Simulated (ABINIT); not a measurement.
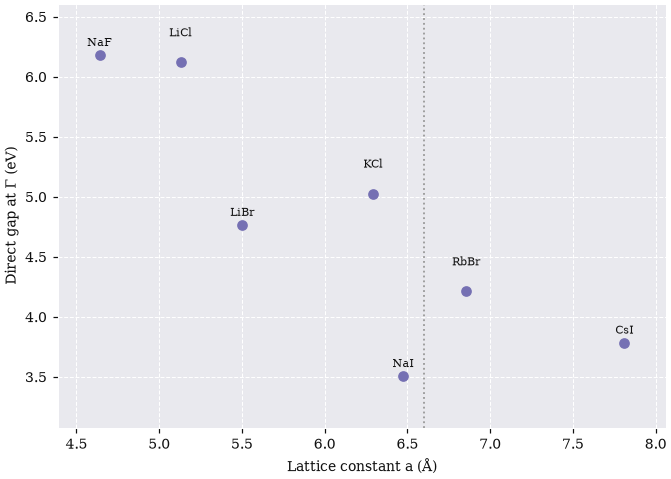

Direct gap at Γ, for eight rocksalt crystals against the lattice constant, each in its database cell. All by ABINIT with PBEsol, without spin-orbit coupling, no moments; potentials: PseudoDojo NC SR PBEsol v0.4.1 standard (NaF, LiBr, KCl, NaI, KBr, RbBr and CsI); JTH PAW PBE v2.0 (LiCl).

| compound | a (Å) | k mesh | Γ (eV) |
| --- | --- | --- | --- |
| NaF | 4.640 | 10×10×10 | 6.18 |
| LiCl | 5.130 | 12×12×12 | 6.12 |
| LiBr | 5.501 | 8×8×8 | 4.76 |
| KCl | 6.293 | 5×5×5 | 5.03 |
| NaI | 6.473 | 7×7×7 | 3.51 |
| RbBr | 6.854 | 5×5×5 | 4.21 |
| CsI | 7.810 | 4×4×4 | 3.78 |

> KBr (a = 6.600 Å, dotted line) is left out. Estimate its value at Γ.

A straight line through the other values at Γ gives 4.38 eV. The run gives 4.28 eV at Γ, so the line is within 0.10 eV, though it misses the compounds that it was fitted to by up to 0.98 eV.

> Does the value at Γ follow the lattice constant?

Loosely: it tends to fall by about 0.8 eV per Å (correlation −0.86). More than one element changes from compound to compound, so size isn't the only cause. The lowest value is 3.51 eV (NaI) and the highest 6.18 eV (NaF).

LDA, GGA and most meta-GGA functionals understate gaps. Spin-orbit coupling is left out, which matters for Cs, I and Br. LiCl: the PAW data sets were made with another functional. The usual form of CsI is CsCl-type. The cells are as the databases list them, so they lie at different pressures for this functional.

Cost: 8 timed runs behind this (PBEsol single point; inputs of 2 atoms) took 9.2 to 27 s of wall time each (median 19 s), on 1 to 4 threads or MPI ranks of various Arm Neoverse and Intel Xeon processors. Launch command of the longest: `abinit run.abi > log 2>&1`. The hosts were shared with other jobs.
